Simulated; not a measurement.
System: ZrS, space group Fm-3m (No. 225).

Structure:
```
CELL_PARAMETERS angstrom
0.00000 2.56806 2.56806
2.56806 0.00000 2.56806
2.56806 2.56806 0.00000
ATOMIC_POSITIONS crystal
Zr 0.00000 0.00000 0.00000
S 0.50000 0.50000 0.50000
```

One of the inputs:
```
crystal:
  lattice:
    - [0.0, 2.5680649654, 2.5680649654]
    - [2.5680649654, 0.0, 2.5680649654]
    - [2.5680649654, 2.5680649654, 0.0]
  atoms:
    - { symbol: Zr, position: [0.0, 0.0, 0.0] }
    - { symbol: S, position: [0.5, 0.5, 0.5] }
basis:
  ecutwfc: 420
kpoints:
  mp_grid: { grid: [16, 16, 16] }
hamiltonian:
  xc: lda
scf:
  occupations: { method: fermi_dirac, width: 0.15 }
output:
  eigenvalues: true
phonons:
  method: dfpt
  eigenvectors: true
  qmesh: [4, 4, 4]
  temperatures: { t_max: 1000, t_step: 100 }
  qpath:
    path:
      - [[0.0, 0.0, 0.0], [0.5, 0.0, 0.5], [0.625, 0.25, 0.625]]
      - [[0.375, 0.375, 0.75], [0.0, 0.0, 0.0], [0.5, 0.5, 0.5], [0.5, 0.25, 0.75], [0.5, 0.0, 0.5]]
    npoints: 8
```

Launched with:
```bash
dft run input.yaml --threads 2 --pin off --max-ram 6144MiB --backend cpu --events-out ev --progress --plain --runs-dir out
```

Calculation: mode Grüneisen parameters, minus d ln(frequency) over d ln(volume), from cells at 0.98 and 1.02 times the rest volume with shape and atoms relaxed, modes matched by rank; plane waves with PAW datasets, Γ-centred k mesh. Level: LDA, no spin polarisation.

```
       setting            value
   wave cutoff           420 eV
        k mesh         16×16×16
   occupations      Fermi–Dirac
smearing width          0.15 eV
 phonon method  linear response
        q mesh            4×4×4
```

Predict the mode Grüneisen parameters against frequency.

They run from 0.80 to 7.44; none is negative, so every mode shown stiffens under compression.

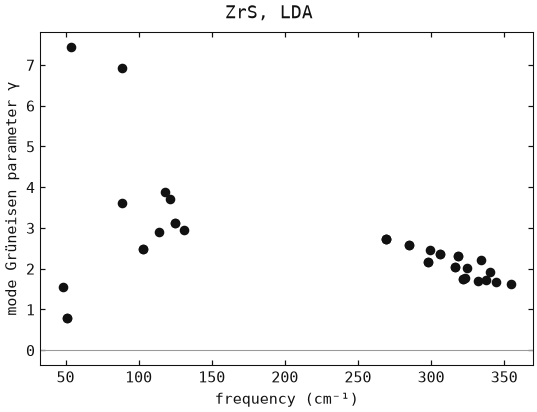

Limits of the calculation: metal sensitive to the k mesh; vibrations at or below zero.

Wall-clock times: LDA single point (2 runs, 2 atoms), 4.2 to 4.3 s each; LDA cell relaxation (2 atoms), 12 s; LDA phonon run (3 runs), 23 to 25 min each. They ran on 2 threads of Arm Neoverse N1 or Intel Xeon at 2.5 GHz (Skylake/Cascade Lake). Each time covers all that its run computed. The hosts were shared, so the times are rough. The program was a development build.
